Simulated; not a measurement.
Here is a crystal structure:

```yaml
crystal:
  lattice:
    - [3.11406, -3.29750, 3.31400]
    - [-3.18491, 3.25517, 3.33905]
    - [-3.22522, -3.36088, -3.27168]
  atoms:
    - { symbol: Sn, position: [0.00000, 0.00000, 0.00000] }
    - { symbol: Sn, position: [0.13831, 0.55660, 0.47164] }
    - { symbol: Sn, position: [0.70223, 0.79514, 0.25393] }
    - { symbol: Sn, position: [0.73008, 0.29350, 0.71142] }
    - { symbol: O, position: [0.29343, 0.56262, 0.24852] }
    - { symbol: O, position: [0.43201, 0.53957, 0.85842] }
    - { symbol: O, position: [0.27814, 0.01192, 0.72290] }
    - { symbol: O, position: [0.80234, 0.53957, 0.18351] }
    - { symbol: O, position: [0.52287, 0.09391, 0.30808] }
    - { symbol: O, position: [0.72643, 0.95904, 0.61179] }
    - { symbol: O, position: [0.97017, 0.61538, 0.80457] }
    - { symbol: O, position: [0.88411, 0.14075, 0.21407] }
```

Q: Say what kind of structure these coordinates give.

A: Chemical formula SnO2. All rotations and mirrors are lost; the group is P1. Cell content: 4 Sn, 8 O, that is 4 formula units.

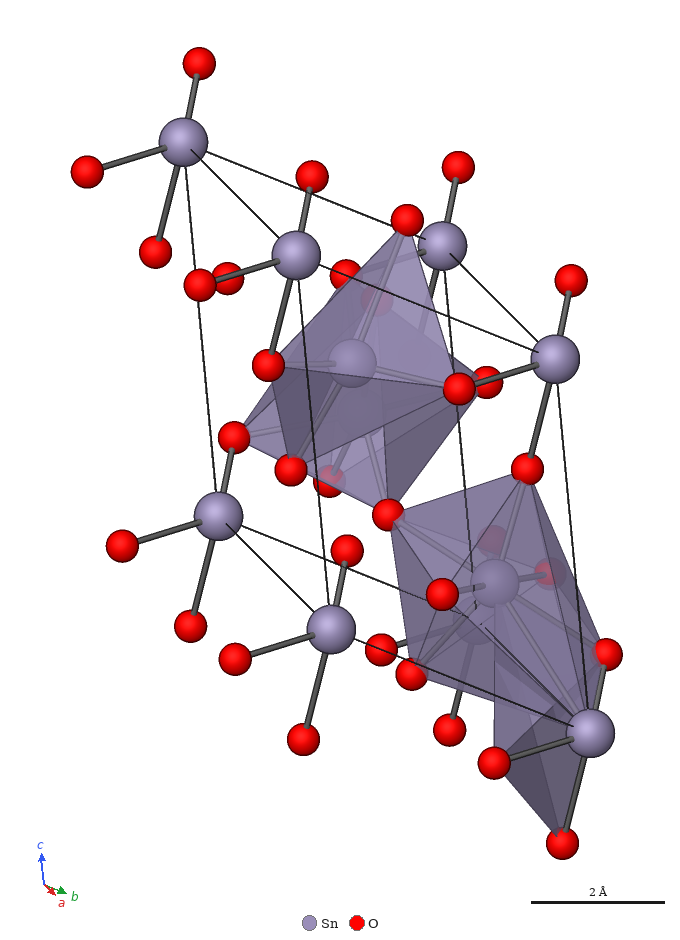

Polyhedral representation of a periodic structure, projected slightly off an axis. The edges of the unit cell are marked. A few atoms beyond the faces are included. Colours: tin purple, oxygen red.

The structure was taken from a structure listed in the Materials Project. The cell was then strained or its atoms displaced on purpose. It went into a calculation with the program.

At this level of theory the run's own cell isn't at rest (compressed, at 49 GPa and force components up to 19.1 eV/Å), so its distances can differ from those at equilibrium, the more so the softer the solid.

Time and hardware: a run of the r2SCAN single point behind this (12 atoms in its input) took 95 s (wall time) on 2 threads of Arm Neoverse V2, with a peak memory of 1.3 GiB. Launch command: `dft run input.yaml --threads 2 --pin off --max-ram 5120MiB --backend cpu --events-out ev --progress --plain --runs-dir out`. The host was shared, so the time is rough. The program was a development build.
